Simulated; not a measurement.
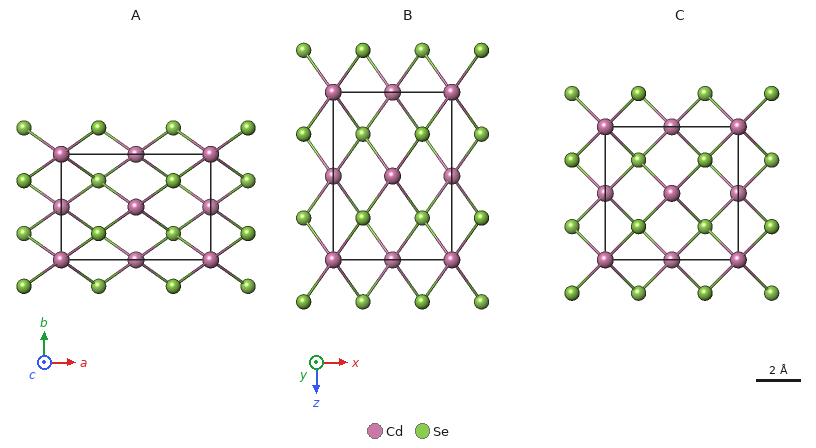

Energy scan for crystalline CdSe (F-43m), in which the ratio of the cell's length along z to its lengths across, counted as 1 for the reference, is changed at fixed volume (a tetragonal or Bain path), with the atoms kept at their fractional coordinates. x, y and z are the Cartesian axes of the input. A ball-and-stick model of the conventional cell (4 times the calculation's cell), seen along the c axis. Lengths and directions refer to the drawn axes.

Method: DFT r2SCAN, scalar-relativistic, plane waves, PAW. (plane-wave cutoff 500 eV; k-point mesh 8 × 8 × 8; occupations gaussian; smearing width 0.05 eV; no spin polarisation). Energies (free energies at the smearing named) are counted from the cell as listed in its source, which wasn't relaxed.

Question: Rank the frames from lowest to highest energy.

Answer: Lowest first: C (the relative ratio 1.00, 0.0 meV/atom), A (the relative ratio 0.707, 86.2 meV/atom), B (the relative ratio 1.414, 212.9 meV/atom). Over the whole scan: the lowest computed point lies at the relative ratio 1.00 (0.0 meV/atom). The end points stand at 86.2 meV/atom (0.707) and 212.9 meV/atom (1.414). The distortion takes the space group from F-43m to I-4m2. At the relative ratio 1.414 the cell of the drawing goes a 6.141 → 5.471 Å, b 6.141 → 7.736 Å, c 6.141 → 5.471 Å. The band gap on the mesh, 1.03 eV in the reference, closes at 1.414.

Cost: 7 of the runs behind this (r2SCAN single point; inputs of 2 atoms) took 6.7 to 14 s of wall time each (median 13 s), on one thread (processor not recorded). Launch command: `dft run input.yaml --threads 1 --pin off --max-ram 1228MiB --backend cpu --events-out ev --progress --plain --runs-dir out`. The program was a development build.
